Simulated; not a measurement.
Ti12H: geometry relaxation (part 2 of 2)

Continued. System: Ti12H (slab, 13 atoms in the cell). Method: DFT PBE, scalar-relativistic, plane waves, PAW, PAW set soft_1, no spin polarisation; cutoff 420 eV, 5×5×1 k-mesh, Gaussian smearing of 0.1 eV. The structure derives from an entry of the Crystallography Open Database. The input holds or restrains some coordinates.

Geometry of the input (Å; fractional positions):
```
5.8151  0.0000  0.0000
0.0000  5.8151  0.0000
0.0000  0.0000  19.3060
Ti 0.2500  0.2500  0.2072
Ti 0.2500  0.7500  0.2072
Ti 0.7500  0.2500  0.2072
Ti 0.7500  0.7500  0.2072
Ti 0.0000  0.0000  0.3058
Ti 0.0000  0.5000  0.3058
Ti 0.5000  0.0000  0.3058
Ti 0.5000  0.5000  0.3058
Ti 0.2500  0.2500  0.4043
Ti 0.2500  0.7500  0.4043
Ti 0.7500  0.2500  0.4043
Ti 0.7500  0.7500  0.4043
H  0.2500  0.5000  0.4624
```

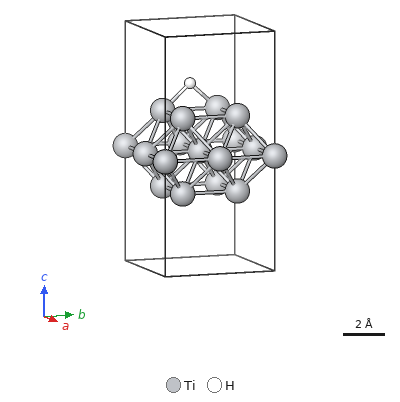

*The geometry at step 2 of the log (ball-and-stick view of the cell of the calculation, with the vacuum cut short, seen slightly off an axis).*

```
WARN: The output density's exchange-correlation potential varies sharply where the density is thin. Do not read a vacuum level from v_tot or v_xc, or from such a field of the output density. On a cell that repeats whose density bears no net charge and no dipole along the vacuum's axis use v_es (v_loc + v_h of the components); under efield.dipole_correction with no amplitude use v_es + v_field, which holds any external_charges[].barrier, or the levels of the report's work_function block, which leave it out; under a non-zero efield.amplitude the vacuum is tilted and has no level; on a cell that repeats and bears such a dipole with no correction it is tilted too, and efield.dipole_correction with no amplitude gives each side of its ramp a level where efield: is served; in a cell that repeats whose density bears a net charge (total_charge, or a fill off its count) it is curved and has none; of a slab under crystal.periodic whose density bears no net charge use v_es, which has a level on each side, short of where the two are joined; of another it falls or rises all the way out and has none; of a slab beside external_charges read slab_vacuum_level instead, which it has where they leave it neutral. The grid or the basis barely resolves most such structure, and the values can differ between equally converged runs; as a rule a tighter scf.convergence.dr2_threshold does not remove it. Where the density itself ripples (under the LDA too) a higher basis.ecutwfc lessens it. The files hold the spikes' plane waves up to the density's cutoff. Files: v_tot_of_output_density and the like, and their columns of v_z.tsv (output.write_potential); v_xc_of_output_density and the like, and their columns of v_comp_z.tsv (output.write_potential_components). Measured: with its Gaussian average of σ = 0.25 Å subtracted twice, the exchange-correlation potential is over 0.1 eV at 3415 of the grid points where the equally averaged density (valence and model cores) is under 1e-3 e/Å³, and 0.795 eV at the most among them, at an averaged density of 2.0e-7 e/Å³. The input density's (outcome.potential() and, of a run that writes arrays, v_tot and v_xc) is over 0.1 eV, so measured, at 15 points of its own thin density, 0.162 eV at the most. See output.write_potential in the manual, Limitations
SCF converged after 5 iterations
Free energy (F): -30004.942495 eV
Harris-Foulkes:  -30004.942495 eV  (|F-HF|=1.06e-8)
Internal energy: -30004.804318 eV  (E = F + TS)
E sigma→0 (E₀):  -30004.873407 eV
Entropy (-TS):   -0.138177 eV (-10.629 meV/atom)
Fermi energy:    1.665522 eV
Dipole field:    D = -0.014385 V/Å  (p = -0.051898 e·Å, saw-weighted, corrected)
Work function:   Φ+ = 4.1015 eV   Φ− = 3.8238 eV
Levels:          The Fermi level and band energies are counted from a zero that moves with the ramp; work functions are not
--- Per-component energies (eV) ---
  E_band       = -3554.561725
  E_kinetic    = 3385.679945
  E_local      = -101635.644208  (includes V_loc(G=0)·N_el)
  E_nonlocal   = 731.965388
  E_hartree    = 48902.146592
  E_xc         = -1395.442670
  E_vxc        = -1746.874807  (∫ρ·V_xc dr)
  E_paw        = -12509.784149  (= ΣΔE_a)
  E_vpaw       = -2092.860760  (= ΣTr[D̂ρ^β])
  E_aug_tail   = -0.001826  (compensation charges beyond the density's cutoff)
  E_efield     = 0.000373  (sawtooth field / dipole correction)
  E_vefield    = -1.122879  (∫n·V_field dr)
  E_ewald      = 32516.276237
  E_smearing   = -0.138177  (= −TS)
  E_closure    = -0.000000  (closes the sum)
  Σ components = -30004.942495   (vs F -30004.942495, Δ=0.00e0)
--- Forces (eV/Å), atoms counted from 1 ---
  atom   1  Ti     0.00000000    -0.01001556    -0.00322720
  atom   2  Ti    -0.00000000     0.01001556    -0.00322720
  atom   3  Ti     0.00000000    -0.00812889     0.04485378
  atom   4  Ti     0.00000000     0.00812889     0.04485378
  atom   5  Ti    -0.11979638     0.00000000    -0.18705434
  atom   6  Ti    -0.06950412     0.00000000    -0.14930620
  atom   7  Ti     0.11979638     0.00000000    -0.18705434
  atom   8  Ti     0.06950412     0.00000000    -0.14930620
  atom   9  Ti     0.00000000     0.75886679     0.30881427
  atom  10  Ti     0.00000000    -0.75886679     0.30881427
  atom  11  Ti    -0.00000000    -0.13094751    -0.02334990
  atom  12  Ti    -0.00000000     0.13094751    -0.02334990
  atom  13  H      0.00000000     0.00000000     0.01851503
  max |Σ_I F_I| component: 2.41e-5 eV/Å
--- Band table (eV; the first three rows and the last of 9) ---
  k-point 0: bands = ["-55.1269", "-55.0914", "-55.0784", "-55.0429", "-55.0414", "-55.0263", "-55.0013", "-54.9833", "-54.6639", "-54.6389", "-54.6331", "-54.5932", "-31.6284", "-31.5949", "-31.5880", "-31.5772", "-31.5696", "-31.5362", "-31.5337", "-31.4851", "-31.4836", "-31.4740", "-31.4456", "-31.4378", "-31.4289", "-31.3912", "-31.3845", "-31.3574", "-31.1709", "-31.1676", "-31.1324", "-31.1213", "-31.1038", "-31.0876", "-31.0814", "-31.0684", "-31.0075", "-30.9979", "-30.9799", "-30.9750", "-30.8551", "-30.8140", "-30.7857", "-30.7825", "-30.7578", "-30.7468", "-30.7361", "-30.7335", "-3.7612", "-2.5089", "-1.3251", "-0.8022", "-0.7293", "-0.6848", "-0.5238", "-0.4493", "-0.3482", "-0.2199", "0.0595", "0.1292", "0.2627", "0.2927", "0.3313", "0.4205", "1.0760", "1.3837", "1.4220", "1.5248", "1.5311", "1.6079", "1.6196", "1.6821", "1.6852", "1.7372", "2.3356", "2.4523", "2.5098", "2.5145", "2.5201", "2.5212", "2.5215", "2.5526", "2.5583", "2.5619", "2.6117", "2.7548", "2.7606"]
  k-point 1: bands = ["-55.1222", "-55.0869", "-55.0829", "-55.0476", "-55.0376", "-55.0223", "-55.0051", "-54.9875", "-54.6622", "-54.6354", "-54.6348", "-54.5967", "-31.6122", "-31.5823", "-31.5757", "-31.5588", "-31.5519", "-31.5278", "-31.5150", "-31.4846", "-31.4797", "-31.4540", "-31.4529", "-31.4470", "-31.4079", "-31.3948", "-31.3717", "-31.3623", "-31.2022", "-31.1768", "-31.1612", "-31.1332", "-31.1181", "-31.1089", "-31.1073", "-31.0864", "-30.9975", "-30.9794", "-30.9687", "-30.9603", "-30.8472", "-30.8026", "-30.7901", "-30.7795", "-30.7749", "-30.7660", "-30.7572", "-30.7336", "-3.5577", "-2.3869", "-1.2212", "-1.1291", "-0.6437", "-0.5653", "-0.4171", "-0.3872", "-0.3516", "-0.1075", "0.1524", "0.1608", "0.3402", "0.3875", "0.4624", "0.4771", "1.1307", "1.2179", "1.2686", "1.3441", "1.3539", "1.5223", "1.5770", "1.6184", "1.7024", "1.8207", "2.0666", "2.1199", "2.4762", "2.5177", "2.5448", "2.5783", "2.6104", "2.6197", "2.6402", "2.6733", "2.7546", "2.7865", "2.8768"]
  k-point 2: bands = ["-55.1099", "-55.0949", "-55.0750", "-55.0600", "-55.0276", "-55.0152", "-55.0116", "-54.9984", "-54.6588", "-54.6380", "-54.6279", "-54.6043", "-31.5807", "-31.5549", "-31.5431", "-31.5312", "-31.5232", "-31.5156", "-31.5035", "-31.4890", "-31.4877", "-31.4857", "-31.4260", "-31.4003", "-31.3832", "-31.3623", "-31.3409", "-31.3057", "-31.2899", "-31.2682", "-31.2325", "-31.1959", "-31.1446", "-31.1241", "-31.1094", "-31.0976", "-30.9805", "-30.9607", "-30.9248", "-30.9144", "-30.8450", "-30.8383", "-30.8302", "-30.8017", "-30.7884", "-30.7745", "-30.7561", "-30.7337", "-3.0023", "-2.2603", "-1.8684", "-1.0120", "-0.5730", "-0.2541", "-0.2026", "-0.1361", "-0.1182", "0.0971", "0.1849", "0.3276", "0.3944", "0.4366", "0.6432", "0.7446", "0.8404", "0.9283", "0.9739", "0.9805", "1.2850", "1.4141", "1.5761", "1.6197", "1.7127", "1.7380", "1.8169", "1.8611", "2.2855", "2.5995", "2.6027", "2.7247", "2.7629", "2.7756", "2.8227", "2.8489", "2.8696", "2.9221", "3.0227"]
  k-point 8: bands = ["-55.1042", "-55.0901", "-55.0608", "-55.0466", "-55.0427", "-55.0290", "-55.0169", "-55.0030", "-54.6480", "-54.6384", "-54.6264", "-54.6160", "-31.5562", "-31.5358", "-31.5037", "-31.4937", "-31.4904", "-31.4771", "-31.4616", "-31.4349", "-31.4118", "-31.4041", "-31.3927", "-31.3741", "-31.3704", "-31.3544", "-31.3442", "-31.3165", "-31.2971", "-31.2888", "-31.2550", "-31.2486", "-31.2406", "-31.2345", "-31.2292", "-31.2012", "-30.9242", "-30.9109", "-30.9047", "-30.9015", "-30.8565", "-30.8378", "-30.8359", "-30.8279", "-30.8031", "-30.7892", "-30.7823", "-30.7743", "-2.4898", "-1.8896", "-1.3691", "-1.2465", "-0.8221", "-0.4148", "-0.0261", "0.0940", "0.2589", "0.3910", "0.4801", "0.5038", "0.6166", "0.8028", "0.8548", "0.8735", "0.9288", "1.1176", "1.1895", "1.1998", "1.2223", "1.2981", "1.3858", "1.4799", "1.4897", "1.5348", "1.5696", "1.8069", "2.0679", "2.2856", "2.3401", "2.3657", "2.4422", "2.5096", "2.5640", "2.6073", "2.6317", "2.6500", "2.8064"]
--- Relaxed structure (3 steps of the walk, 3 accepted, 0 SCFs on fresh bases) ---
  F+E_penalty+E_count = -30004.94249541 eV   max|allowed force component| = 1.852e-2 eV/Å
  atoms:
    - { symbol: Ti, position: [0.24999999999999997, 0.24999999999999997, 0.2071896632] }
    - { symbol: Ti, position: [0.24999999999999997, 0.75, 0.2071896632] }
    - { symbol: Ti, position: [0.75, 0.24999999999999997, 0.2071896632] }
    - { symbol: Ti, position: [0.75, 0.75, 0.2071896632] }
    - { symbol: Ti, position: [0.0, 0.0, 0.3057583539] }
    - { symbol: Ti, position: [0.0, 0.49999999999999994, 0.3057583539] }
    - { symbol: Ti, position: [0.49999999999999994, 0.0, 0.3057583539] }
    - { symbol: Ti, position: [0.49999999999999994, 0.49999999999999994, 0.3057583539] }
    - { symbol: Ti, position: [0.24999999999999997, 0.24999999999999997, 0.4043297182] }
    - { symbol: Ti, position: [0.24999999999999997, 0.75, 0.4043297182] }
    - { symbol: Ti, position: [0.75, 0.24999999999999997, 0.4043297182] }
    - { symbol: Ti, position: [0.75, 0.75, 0.4043297182] }
    - { symbol: H, position: [0.24999999999999997, 0.49999999999999994, 0.47204289900800916] }
```

## Trajectory as extended XYZ (Å, eV, eV/Å), 3 frames, from step=1 to step=3
```
13
Lattice="5.8151 0.0000 0.0000 0.0000 5.8151 0.0000 0.0000 0.0000 19.3060" Properties=species:S:1:pos:R:3:forces:R:3 step=1 energy=-30004.87016
Ti    1.4538    1.4538    4.0000    0.0000  -0.0111   0.0070
Ti    1.4538    4.3613    4.0000    0.0000   0.0111   0.0070
Ti    4.3613    1.4538    4.0000    0.0000  -0.0119   0.0538
Ti    4.3613    4.3613    4.0000    0.0000   0.0119   0.0538
Ti    0.0000    0.0000    5.9030   -0.1436   0.0000  -0.2306
Ti    0.0000    2.9075    5.9030   -0.0524   0.0000  -0.1706
Ti    2.9075    0.0000    5.9030    0.1436   0.0000  -0.2306
Ti    2.9075    2.9075    5.9030    0.0524   0.0000  -0.1706
Ti    1.4538    1.4538    7.8060    0.0000   0.4826  -0.0095
Ti    1.4538    4.3613    7.8060    0.0000  -0.4826  -0.0095
Ti    4.3613    1.4538    7.8060    0.0000  -0.1585  -0.0344
Ti    4.3613    4.3613    7.8060    0.0000   0.1585  -0.0344
H     1.4538    2.9075    8.9276    0.0000   0.0000   0.7750
13
Lattice="5.8151 0.0000 0.0000 0.0000 5.8151 0.0000 0.0000 0.0000 19.3060" Properties=species:S:1:pos:R:3:forces:R:3 step=2 energy=-30004.94248
Ti    1.4538    1.4538    4.0000    0.0000  -0.0100  -0.0033
Ti    1.4538    4.3613    4.0000    0.0000   0.0100  -0.0033
Ti    4.3613    1.4538    4.0000    0.0000  -0.0081   0.0445
Ti    4.3613    4.3613    4.0000    0.0000   0.0081   0.0445
Ti    0.0000    0.0000    5.9030   -0.1199   0.0000  -0.1878
Ti    0.0000    2.9075    5.9030   -0.0701   0.0000  -0.1506
Ti    2.9075    0.0000    5.9030    0.1199   0.0000  -0.1878
Ti    2.9075    2.9075    5.9030    0.0701   0.0000  -0.1506
Ti    1.4538    1.4538    7.8060    0.0000   0.7586   0.3090
Ti    1.4538    4.3613    7.8060    0.0000  -0.7586   0.3090
Ti    4.3613    1.4538    7.8060    0.0000  -0.1309  -0.0237
Ti    4.3613    4.3613    7.8060    0.0000   0.1309  -0.0237
H     1.4538    2.9075    9.1133    0.0000   0.0000   0.0193
13
Lattice="5.8151 0.0000 0.0000 0.0000 5.8151 0.0000 0.0000 0.0000 19.3060" Properties=species:S:1:pos:R:3:forces:R:3 step=3 energy=-30004.94249
Ti    1.4538    1.4538    4.0000    0.0000  -0.0100  -0.0032
Ti    1.4538    4.3613    4.0000    0.0000   0.0100  -0.0032
Ti    4.3613    1.4538    4.0000    0.0000  -0.0081   0.0449
Ti    4.3613    4.3613    4.0000    0.0000   0.0081   0.0449
Ti    0.0000    0.0000    5.9030   -0.1198   0.0000  -0.1871
Ti    0.0000    2.9075    5.9030   -0.0695   0.0000  -0.1493
Ti    2.9075    0.0000    5.9030    0.1198   0.0000  -0.1871
Ti    2.9075    2.9075    5.9030    0.0695   0.0000  -0.1493
Ti    1.4538    1.4538    7.8060    0.0000   0.7589   0.3088
Ti    1.4538    4.3613    7.8060    0.0000  -0.7589   0.3088
Ti    4.3613    1.4538    7.8060    0.0000  -0.1309  -0.0233
Ti    4.3613    4.3613    7.8060    0.0000   0.1309  -0.0233
H     1.4538    2.9075    9.1133    0.0000   0.0000   0.0185
```

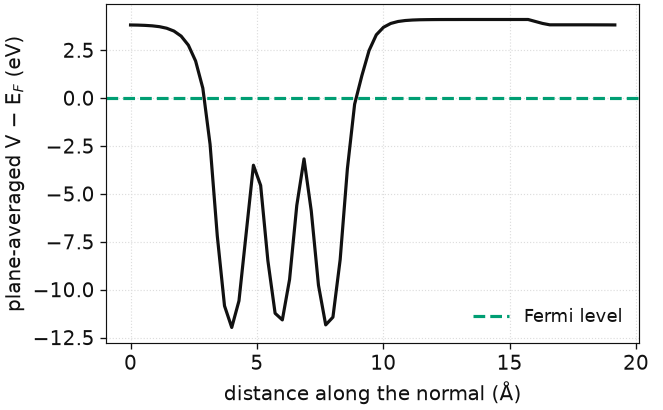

*Plane average of the electrostatic potential energy of an electron across the cell, from the Fermi level.*

The vacuum level lies 4.10 eV above the Fermi level on the upper side and 3.82 eV on the lower.

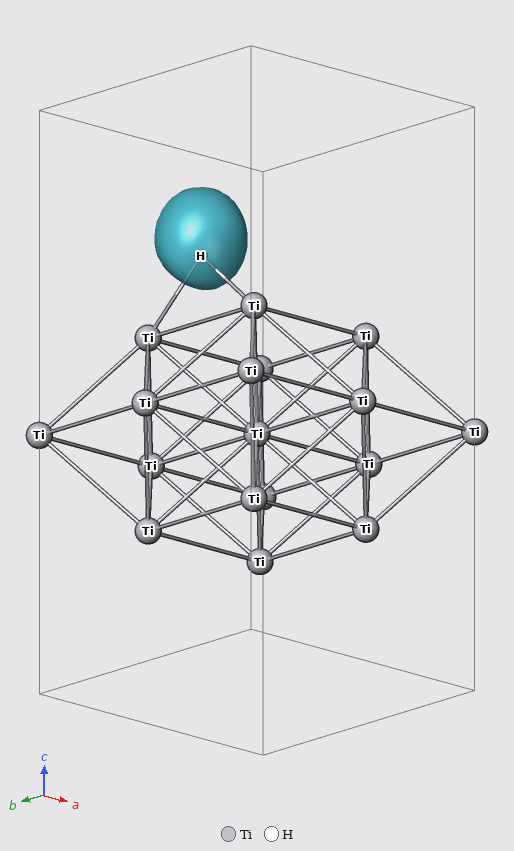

*Isosurface of the ELF at 0.85 (cyan), seen at an oblique angle. Only the valence region is drawn (cores and ρ < 0.01 e/Å³ removed). Sticks mark near contacts.*

The ELF exceeds this value in one region around a hydrogen nucleus, counted in one cell of 13 atoms. Counts are for one cell; the picture repeats the cell along the surface.  Values along the shortest contacts: Ti–H (1.96 Å): the ELF climbs to about 1 towards the hydrogen, as it does in any bond to H. Ti–Ti (2.80 Å): the ELF is about 0.20 at the midpoint; no shared electron pair. Core electrons are frozen (PAW), so the fields are smoothed inside the atomic spheres.

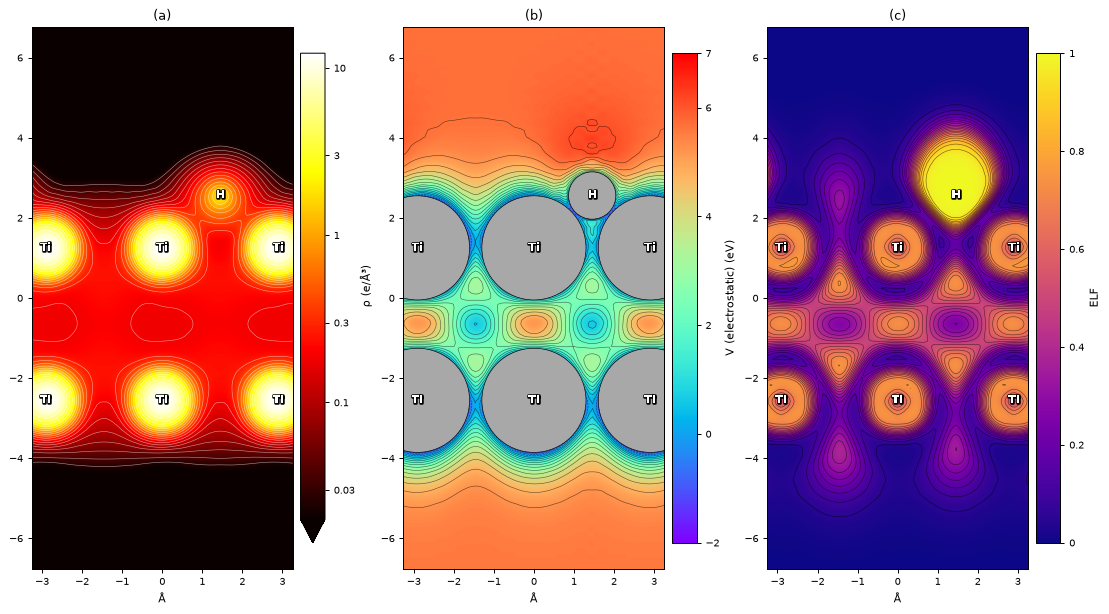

*(a) valence electron density; (b) electrostatic potential (local pseudopotential plus Hartree) felt by an electron; (c) electron localisation function on the (100) plane of the calculation cell, a cut from vacuum to vacuum. Grey discs, where drawn, cover atomic cores.*

Atoms in the plane: Ti and H. Ti–H (1.96 Å): ρ is about 0.47 e/Å³ halfway, with its minimum of 0.36 e/Å³ about 1.1 Å from Ti; the ELF climbs to about 1 towards the hydrogen. Ti–Ti (2.91 Å): ρ is about 0.19 e/Å³ halfway; the ELF is about 0.25 at the midpoint; no localised pair between them. The density dies away to nearly zero in the vacuum. The strong features right at Ti lie inside the PAW spheres (semicore, d or f shells) and say nothing about bonding.

## Results in brief

| quantity | value |
| --- | --- |
| outcome | converged under the restraints of the input |
| electrons treated | 145 |
| free energy | −30004.9425 eV |
| work function, top face | 4.10 eV |
| work function, bottom face | 3.82 eV |
| Fermi energy | 1.666 eV |
| gap on the k-point mesh | none (metallic) |
| final volume | 652.84 Å³ |
| work function (upper face) | 4.10 eV |
| largest force (length of the vector) at the end, held atoms and coordinates included | 0.819 eV/Å |
| wall time | 19 s (CPU time 72 s) |
| peak memory | 1.6 GiB |

## Notes

Notes on the run: the exchange-correlation potential is rough where the density is thin.

Hardware: 4 threads of AMD EPYC 9R45 (Zen 5). The host was shared with other jobs. The program was a development build.
